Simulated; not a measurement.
```yaml
crystal:
  lattice:
    - [5.48700, 0.00000, 0.00000]
    - [-2.74350, 4.75188, 0.00000]
    - [0.00000, 0.00000, 14.51000]
  atoms:
    - { symbol: In, position: [0.33333, 0.66667, 0.02398] }
    - { symbol: In, position: [0.00000, 0.00000, 0.35731] }
    - { symbol: In, position: [0.66667, 0.33333, 0.69064] }
    - { symbol: In, position: [0.00000, 0.00000, 0.14269] }
    - { symbol: In, position: [0.66667, 0.33333, 0.47602] }
    - { symbol: In, position: [0.33333, 0.66667, 0.80936] }
    - { symbol: In, position: [0.33333, 0.66667, 0.30936] }
    - { symbol: In, position: [0.00000, 0.00000, 0.64269] }
    - { symbol: In, position: [0.66667, 0.33333, 0.97602] }
    - { symbol: In, position: [0.66667, 0.33333, 0.19064] }
    - { symbol: In, position: [0.33333, 0.66667, 0.52398] }
    - { symbol: In, position: [0.00000, 0.00000, 0.85731] }
    - { symbol: O, position: [0.29800, 0.29800, 0.25000] }
    - { symbol: O, position: [0.96467, 0.63133, 0.58333] }
    - { symbol: O, position: [0.63133, 0.96467, 0.91667] }
    - { symbol: O, position: [0.00000, 0.70200, 0.25000] }
    - { symbol: O, position: [0.66667, 0.03533, 0.58333] }
    - { symbol: O, position: [0.33333, 0.36867, 0.91667] }
    - { symbol: O, position: [0.70200, 0.00000, 0.25000] }
    - { symbol: O, position: [0.36867, 0.33333, 0.58333] }
    - { symbol: O, position: [0.03533, 0.66667, 0.91667] }
    - { symbol: O, position: [0.36867, 0.03533, 0.08333] }
    - { symbol: O, position: [0.03533, 0.36867, 0.41667] }
    - { symbol: O, position: [0.70200, 0.70200, 0.75000] }
    - { symbol: O, position: [0.66667, 0.63133, 0.08333] }
    - { symbol: O, position: [0.33333, 0.96467, 0.41667] }
    - { symbol: O, position: [0.00000, 0.29800, 0.75000] }
    - { symbol: O, position: [0.96467, 0.33333, 0.08333] }
    - { symbol: O, position: [0.63133, 0.66667, 0.41667] }
    - { symbol: O, position: [0.29800, 0.00000, 0.75000] }
```

Space group R-3c; computed pressure about −3 GPa in this cell.

Method: Kohn-Sham DFT of a periodic cell, LDA, built-in PAW.

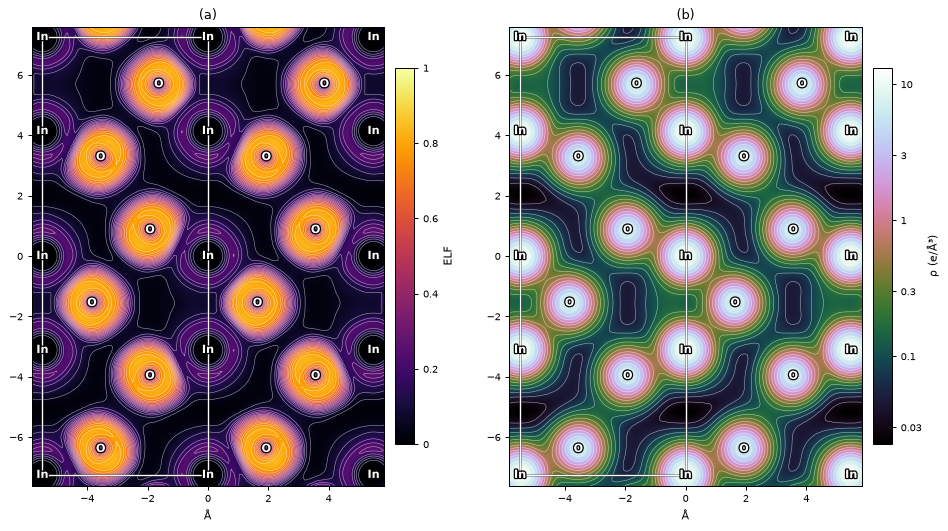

In$_{2}$O$_{3}$. (a) electron localisation function; (b) valence electron density on the (100) plane of the conventional cell.

### Describe what can be read from this map.

- Atoms in the plane: In and O.
- In–O (2.12 Å): ρ is about 0.58 e/Å³ halfway; the ELF peaks at about 0.80 in the valence shell of O, 0.6 Å from its nucleus, and is about 0.15 at the midpoint: no shared electron pair shows on this line.
- In–O (2.26 Å): ρ is about 0.43 e/Å³ halfway; the ELF peaks at about 0.85 in the valence shell of O, 0.6 Å from its nucleus, and is about 0.15 at the midpoint (no shared electron pair shows on this line).
- Between the atoms the lowest density in this plane is 0.02 e/Å³.

### Does the calculation make it a metal, or give it a gap?

It is gapped, with a Kohn–Sham gap of 1.2 eV on the k-point mesh, an upper bound to the gap of this method.

The LDA band structure behind this (10 atoms in its input) took 31 s of wall time on 4 threads of Intel Xeon at 2.5 GHz (Skylake/Cascade Lake), with a peak memory of 0.81 GiB. Launch command: `dft run input.yaml --threads 4 --pin off --max-ram 11264MiB --backend cpu --events-out ev --progress --plain --runs-dir out`. The host was shared, and the program was a development build.
